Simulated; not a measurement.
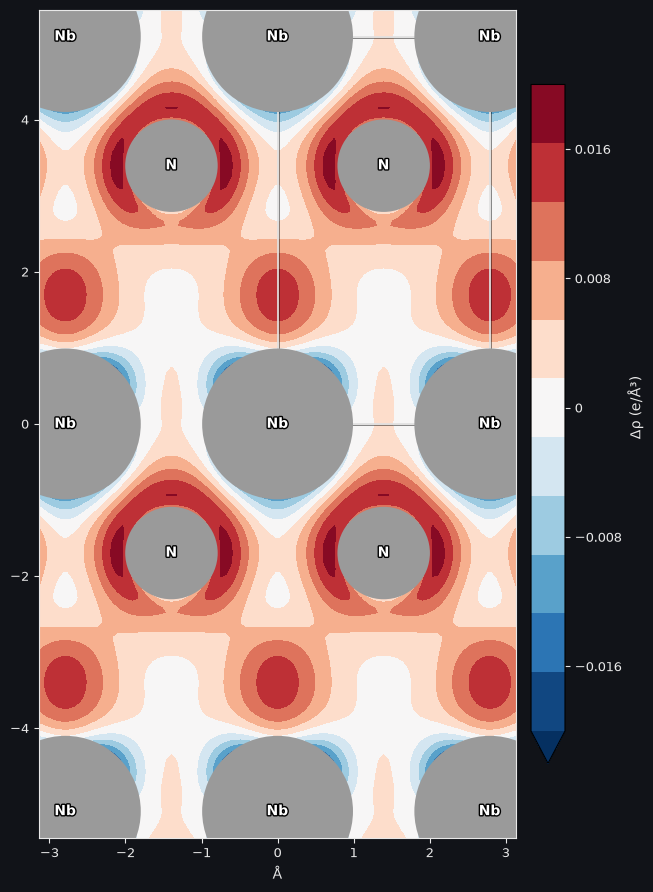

NbN: difference of two self-consistent densities at the same geometry, ρ(HSE06) − ρ(PBE), on the (110) plane of the conventional cell. Grey discs cover the cores, where the PAW densities can't be compared. Cores are masked to 1.0 Å (Nb) and 0.6 Å (N).

Space group P-6m2.

Both runs: unnamed code, scalar-relativistic, plane waves and PAW, same cutoff, k-points and PAW files (made with PBE).

```cif
data_structure
_symmetry_space_group_name_H-M 'P 1'
_symmetry_Int_Tables_number 1
_cell_length_a 2.9400
_cell_length_b 2.9400
_cell_length_c 2.7900
_cell_angle_alpha 90.000
_cell_angle_beta 90.000
_cell_angle_gamma 120.000
_cell_volume 20.88
loop_
_atom_site_label
_atom_site_type_symbol
_atom_site_fract_x
_atom_site_fract_y
_atom_site_fract_z
_atom_site_occupancy
Nb1 Nb 0.00000 0.00000 0.50000 1
N1 N 0.66667 0.33333 0.00000 1
```

**How does the change of level move the electrons?**

Against PBE, and outside the masked cores, the largest gain, 0.018 e/Å³, lies 0.7 Å from a nitrogen nucleus, and the largest loss lies at the edge of the masked core of Nb.
Bader charges are Nb +1.53 and N −1.53 e with PBE and Nb +1.62 and N −1.62 e with HSE06.
At this volume the pressure is 17 GPa with PBE and roughly 9 GPa with HSE06.

Run times: 87 s (HSE06) and 6.4 s (base cell), on 2 threads of Arm Neoverse V2, on a shared host.
